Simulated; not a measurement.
TlS: single-point calculation

System: TlS (I4/mcm, 8 atoms in the cell).
Method: DFT PBE, scalar-relativistic, plane waves, PAW, no spin polarisation.

The structure derives from an entry of the Crystallography Open Database. It belongs to a series of runs on one base structure; here: structure reported for this formula (I4/mcm, No. 140). Figures and captions count atoms from 1; the log counts them from 0 in places.

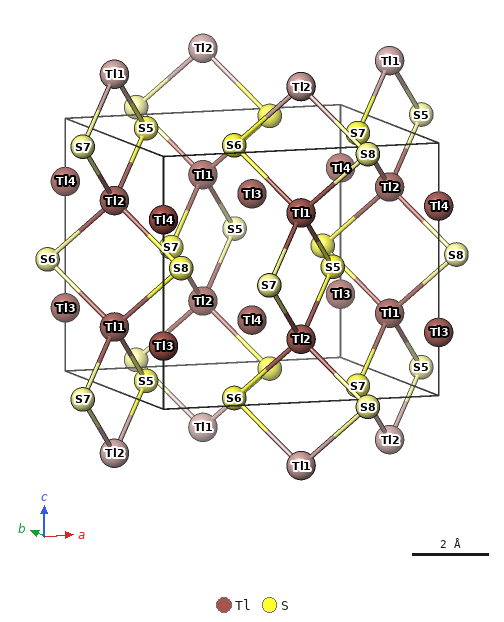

The input geometry (ball-and-stick view of the cell 2 times as large as that of the calculation, set on its symmetry axes, seen slightly off an axis; neighbours outside the cell are drawn fainter; atoms are numbered from 1 in the order of the input).

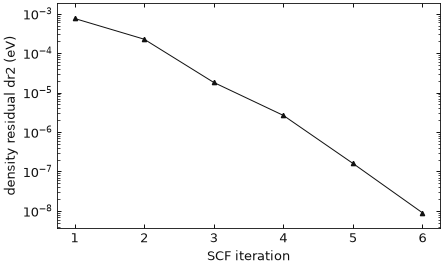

Convergence of the self-consistent field: density residual dr2 against the SCF iteration. The residual falls at every step.

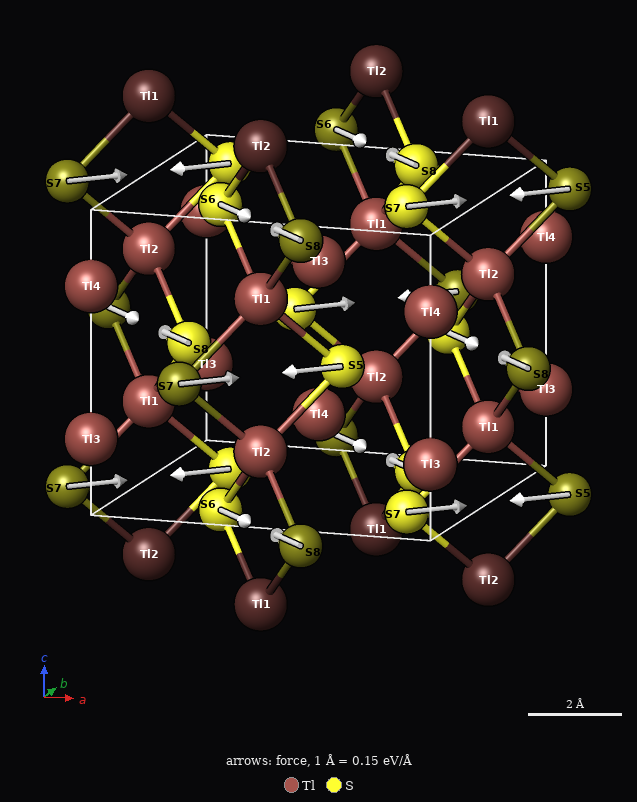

Forces on the atoms as white arrows (ball-and-stick view of the cell 2 times as large as that of the calculation, set on its symmetry axes, seen slightly off an axis; neighbours outside the cell are drawn fainter; atoms are numbered from 1 in the order of the input). The largest act on all 4 S atoms (0.23 eV/Å). The geometry is not a stationary point of this energy.

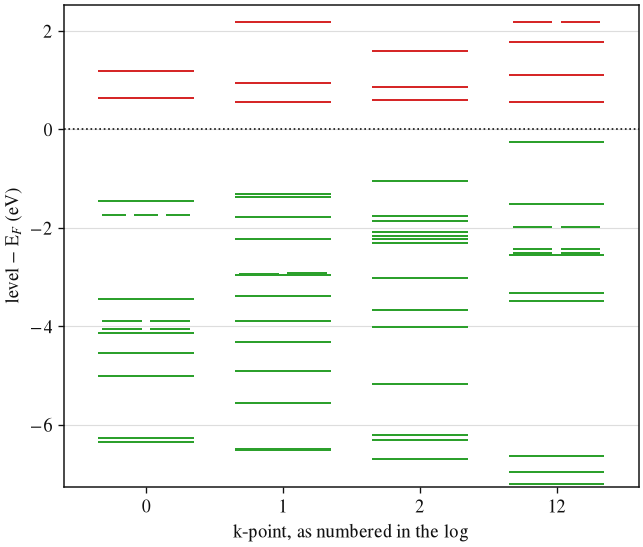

Kohn–Sham levels near the Fermi level (dotted) at the few k-points that the log prints; levels within 0.02 eV of each other stand side by side. Among these points the highest filled and lowest empty levels are 0.81 eV apart; the gap on the full mesh, 0.57 eV, has an edge at a point that isn't printed.

The input and output of the run follow.

### Input
```yaml
crystal:
  lattice:
    - [-3.893, 3.893, 3.4]
    - [3.893, -3.893, 3.4]
    - [3.893, 3.893, -3.4]
  atoms:
    - { symbol: Tl, position: [0.75, 0.25, 0.5] }
    - { symbol: Tl, position: [0.25, 0.75, 0.5] }
    - { symbol: Tl, position: [0.25, 0.25, 0.0] }
    - { symbol: Tl, position: [0.75, 0.75, 0.0] }
    - { symbol: S, position: [0.679, 0.179, 0.858] }
    - { symbol: S, position: [0.179, 0.321, 0.5] }
    - { symbol: S, position: [0.321, 0.821, 0.142] }
    - { symbol: S, position: [0.821, 0.679, 0.5] }
basis:
  ecutwfc: 420
kpoints:
  mp_grid: { grid: [4, 4, 4] }
hamiltonian:
  xc: pbe
scf:
  occupations: { method: gaussian, width: 0.1 }
  lower_state_search: "off"
output:
  forces: true
  stress: true
  eigenvalues: true
```

Launch command:
```bash
dft run input.yaml --threads 1 --pin off --max-ram 2560MiB --backend cpu --events-out ev --progress --plain --runs-dir out
```

### The program's output
```
Engine: dft, x86_64-unknown-linux-gnu
Pseudopotentials: kind: paw
Pseudopotential: Tl, paw, valence charge 13, recommended cutoff 420 eV (normal), Tl.paw
Pseudopotential: S, paw, valence charge 6, recommended cutoff 420 eV (normal), S.paw
Functional definition: PBE
  parameter kappa = 0.804
  parameter beta = 0.06672455060314922
  exchange = pbe_x(kappa = kappa, mu = beta*pi^2/3)
  correlation = pbe_c(beta = beta)
Crystal: 8 atoms, lattice volume = 206.114 Å³
Basis set: ecut = 420 eV, 4039 PW (Γ), exchange–correlation on 90×90×90 points (8 copies of the dense FFT grid, shifted against one another)
Bands: 46, of which v1, the nominal top of the filled ones, is band 38 counted from 1 (37 counted from 0)
Symmetry: 16 space group operations
Space group: I4/mcm (ITA 140), of the structure as read, at distance tolerance 5.9e-5 Å
k-points: 13 of 64
Non-local potential: Tl, projectors of the file, l = 0: 2, l = 1: 2, l = 2: 2, l = 3: 1
Non-local potential: S, projectors of the file, l = 0: 2, l = 1: 2, l = 2: 2
PAW form: soft (Blöchl's): semilocal exchange-correlation on the pseudo side does not see the compensation charge
PAW one-centre angular grid: Tl, 590 points (default); XC on 64 Gauss nodes
PAW one-centre angular grid: S, 110 points (default); XC on 64 Gauss nodes
Initial density: superposition of atomic densities (neutral atoms: chi_scale 0, normalization atom), corrected by the library's trained network
Initial wavefunctions: pseudopotential atomic-orbital guess
Functional: x = pbe(κ = 0.804, μ = 0.2195149727645171), c = pbe(β = 0.06672455060314922)
SCF iter   1: F=—  HF=-49386.401582 eV  |F-HF|=—  |Δ(HF+E_count)|=         —  Δρ=8.27e-4  dr2=7.58e-4  ethr=1.77e-3  ⟨swp⟩=6.2  Hψ=2248  notcnv=0
preconditioner: auto → Resta (q_TF=auto, 2.310 Å⁻¹)  ε∞=5.0  [insulator: Δε(μ)=0.567 eV  Ē_g=11.330 eV  σ=0.100 eV  W_gap=1.00  n_scr=46 (ndim 8)  ℏωp=22.5 eV  f_vac=0.000  D(μ)=0.00/eV (n_scr^D=0)  ε∞_Penn≈5.0]
SCF iter   2: F=—  HF=-49386.405341 eV  |F-HF|=—  |Δ(HF+E_count)|=   3.76e-3  Δρ=4.49e-4  dr2=2.26e-4  ethr=9.98e-7  ⟨swp⟩=2.6  Hψ=1221  notcnv=0
SCF iter   3: F=—  HF=-49386.405679 eV  |F-HF|=—  |Δ(HF+E_count)|=   3.38e-4  Δρ=1.07e-4  dr2=1.81e-5  ethr=2.97e-7  ⟨swp⟩=2.0  Hψ=1065  notcnv=0
automatic band count: iteration 3 solves 45 bands in place of 46: the levels show a gap, and the empty bands left out lie too high to hold charge; the band table lists the bands solved (type scf.n_extra_bands for more)
SCF iter   4: F=—  HF=-49386.405721 eV  |F-HF|=—  |Δ(HF+E_count)|=   4.23e-5  Δρ=3.60e-5  dr2=2.64e-6  ethr=2.39e-8  ⟨swp⟩=2.6  Hψ=1052  notcnv=0
SCF iter   5: F=—  HF=-49386.405724 eV  |F-HF|=—  |Δ(HF+E_count)|=   2.91e-6  Δρ=7.56e-6  dr2=1.60e-7  ethr=3.47e-9  ⟨swp⟩=2.1  Hψ=1059  notcnv=0
SCF iter   6: F=-49386.405724 eV  HF=-49386.405724 eV  |F-HF|=3.27e-10  |Δ(HF+E_count)|=   1.44e-7  Δρ=1.95e-6  dr2=8.92e-9  ethr=1.32e-10  ⟨swp⟩=6.9  Hψ=2175  notcnv=0
SCF 1 converged in 6 iterations: F = -49386.405724 eV  dr2 = 8.92e-9
  greatest PAW one-centre occupation: 0.966 electrons in one spin orbital (limit 2), on the Tl atom at site 3 (counted from 0), in its partial waves of l = 2
SCF converged after 6 iterations
Free energy (F): -49386.405724 eV
Harris-Foulkes:  -49386.405724 eV  (|F-HF|=3.27e-10)
Internal energy: -49386.405722 eV  (E = F + TS)
E sigma→0 (E₀):  -49386.405723 eV
Entropy (-TS):   -0.000002 eV (-0.000 meV/atom)
Fermi energy:    7.765127 eV
--- Per-component energies (eV) ---
  E_band       = -62.679400
  E_kinetic    = 1761.994424
  E_local      = -4485.257207  (includes V_loc(G=0)·N_el)
  E_nonlocal   = 1386.498381
  E_hartree    = 1654.180534
  E_xc         = -1305.998852
  E_vxc        = -911.443672  (∫ρ·V_xc dr)
  E_paw        = -43065.803315  (= ΣΔE_a)
  E_vpaw       = -1122.834127  (= ΣTr[D̂ρ^β])
  E_aug_tail   = 0.000142  (compensation charges beyond the density's cutoff)
  E_ewald      = -5332.019829
  E_smearing   = -0.000002  (= −TS)
  E_closure    = -0.000000  (closes the sum)
  Σ components = -49386.405724   (vs F -49386.405724, Δ=0.00e0)
--- Forces (eV/Å), atoms counted from 1 ---
  atom   1  Tl     0.00000000     0.00000000     0.00000000
  atom   2  Tl    -0.00000000     0.00000000     0.00000000
  atom   3  Tl     0.00000000     0.00000000     0.00000000
  atom   4  Tl     0.00000000     0.00000000     0.00000000
  atom   5  S     -0.16045391    -0.16045391     0.00000000
  atom   6  S      0.16045391    -0.16045391     0.00000000
  atom   7  S      0.16045391     0.16045391    -0.00000000
  atom   8  S     -0.16045391     0.16045391     0.00000000
  max |Σ_I F_I| component: 2.78e-17 eV/Å
--- Stress (GPa, compression-positive) ---
        1.452403       0.000000       0.000000
        0.000000       1.452403      -0.000000
        0.000000       0.000000       2.184497
  P = ⅓ Tr σ = 1.6964 GPa (16.964 kbar)
--- Band table (eV; the first three rows and the last of 13) ---
  k-point 0: bands = ["-5.8807", "-5.4487", "-5.4487", "-5.3480", "-4.2096", "-3.9856", "-3.9451", "-3.9173", "-3.9173", "-3.8763", "-3.6791", "-3.5758", "-3.4584", "-3.4584", "-3.3830", "-3.2037", "-3.2032", "-3.1966", "-3.1312", "-3.1312", "-3.0212", "-2.9372", "-2.8049", "-2.8049", "1.4213", "1.4935", "2.7543", "3.2322", "3.6299", "3.7138", "3.7138", "3.8787", "3.8787", "4.3112", "6.0225", "6.0272", "6.0272", "6.3116", "8.4006", "8.9414", "10.6155", "11.8376", "11.8376", "12.5623", "12.5623"]
  k-point 1: bands = ["-5.7811", "-5.4619", "-5.4387", "-5.3086", "-4.1811", "-3.9932", "-3.9325", "-3.9180", "-3.9173", "-3.8684", "-3.6723", "-3.5760", "-3.5099", "-3.4275", "-3.4103", "-3.2489", "-3.2085", "-3.2027", "-3.1334", "-3.1316", "-3.0314", "-2.9847", "-2.9548", "-2.8459", "1.2549", "1.2787", "2.2115", "2.8623", "3.4474", "3.8705", "4.3804", "4.8071", "4.8352", "4.8531", "5.5418", "5.9753", "6.3924", "6.4544", "8.3136", "8.7069", "9.9405", "11.4008", "11.5535", "11.6548", "12.2596"]
  k-point 2: bands = ["-5.6231", "-5.5384", "-5.4286", "-5.2538", "-4.1346", "-4.0008", "-3.9190", "-3.9189", "-3.9173", "-3.8604", "-3.6651", "-3.5762", "-3.5339", "-3.5247", "-3.3746", "-3.3121", "-3.2140", "-3.2090", "-3.1357", "-3.1321", "-3.0898", "-3.0416", "-3.0167", "-2.8919", "1.0759", "1.4461", "1.5528", "2.5866", "3.7560", "4.0950", "4.7394", "5.4495", "5.5435", "5.6083", "5.6766", "5.9086", "5.9963", "6.7233", "8.3516", "8.6175", "9.3528", "10.3569", "10.5350", "11.0904", "12.1010"]
  k-point 12: bands = ["-5.4968", "-5.4968", "-5.3575", "-5.2324", "-4.0871", "-4.0243", "-3.9428", "-3.9203", "-3.9203", "-3.8833", "-3.6876", "-3.5693", "-3.3877", "-3.3838", "-3.3838", "-3.3344", "-3.3344", "-3.2370", "-3.2064", "-3.1771", "-3.1440", "-3.1332", "-3.1332", "-3.0442", "0.5603", "0.8018", "1.1379", "4.2876", "4.4447", "5.2090", "5.2568", "5.2568", "5.3341", "5.3341", "5.7847", "5.7847", "6.2438", "7.5014", "8.3254", "8.8726", "9.5432", "9.9450", "9.9450", "10.3491", "10.3491"]
```

### Results in brief

| quantity | value |
| --- | --- |
| outcome | converged |
| space group (tolerance 0.01 Å) | I4/mcm (140) |
| electrons treated | 76 |
| free energy | −49386.4057 eV |
| Fermi energy | 7.765 eV |
| gap on the k-point mesh | 0.57 eV |
| pressure | 1.70 GPa |
| largest force (length of the vector) | 0.227 eV/Å |
| hardware | 1 thread of Intel Xeon @ 2.90GHz (Ice Lake), 192 GiB of memory available, shared host |
| wall time | 6.8 s |
| peak memory | 0.5 GiB |

### Remarks

Spin–orbit coupling is left out, which matters for Tl.
